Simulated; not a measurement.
Consider TaN.

```
Ta N
1.0
     2.92177    0.00000    0.00000
    -1.46088    2.53033    0.00000
     0.00000    0.00000    5.91652
Ta N
2 2
Direct
  0.00000 0.00000 0.50000
  0.00000 0.00000 0.00000
  0.33333 0.66667 0.25000
  0.66667 0.33333 0.75000
```

Space group P6₃/mmc; a cell that goes back to a database of computed crystals (as listed there, or changed since), not necessarily the ambient phase; computed pressure about −10 GPa in this cell.

Method: Kohn-Sham DFT of a periodic cell, PBE0, built-in PAW.

What will maps of the valence pseudo-density and electron localisation function show?

Ta–N (2.24 Å): ρ at the midpoint is about 0.51 e/Å³; the ELF peaks at about 0.80 in the valence shell of N, 0.7 Å from its nucleus, and is about 0.15 at the midpoint (no shared electron pair shows on this line).

Metal or insulator at this level of theory?

It has no gap at the Fermi level in this calculation; for some compounds with open d or f shells that is a failure of the functional, or of the magnetic order tried, and not a property.

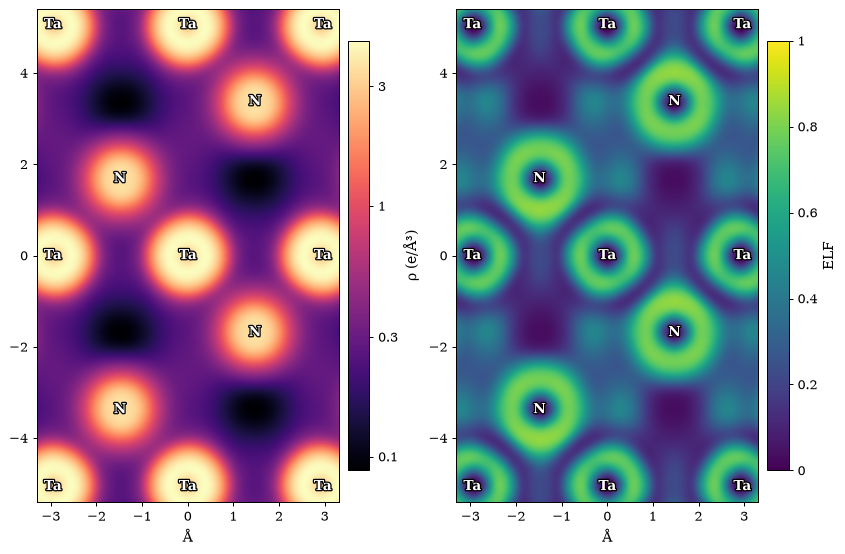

Computed valence pseudo-density and electron localisation function on the (110) plane of the conventional cell, in this order. 

The density is the valence pseudo-density of a PAW calculation; it isn't the true density close to the nuclei.

Run time: the run behind this (4 atoms in its input) needed 14 s of wall time on 2 threads of Arm Neoverse V2, with a peak memory of 0.91 GiB. Launch command: `dft run input.yaml --threads 2 --pin off --max-ram 5632MiB --backend cpu --events-out ev --progress --plain --runs-dir out`. The host was shared with other jobs. The program was a development build.
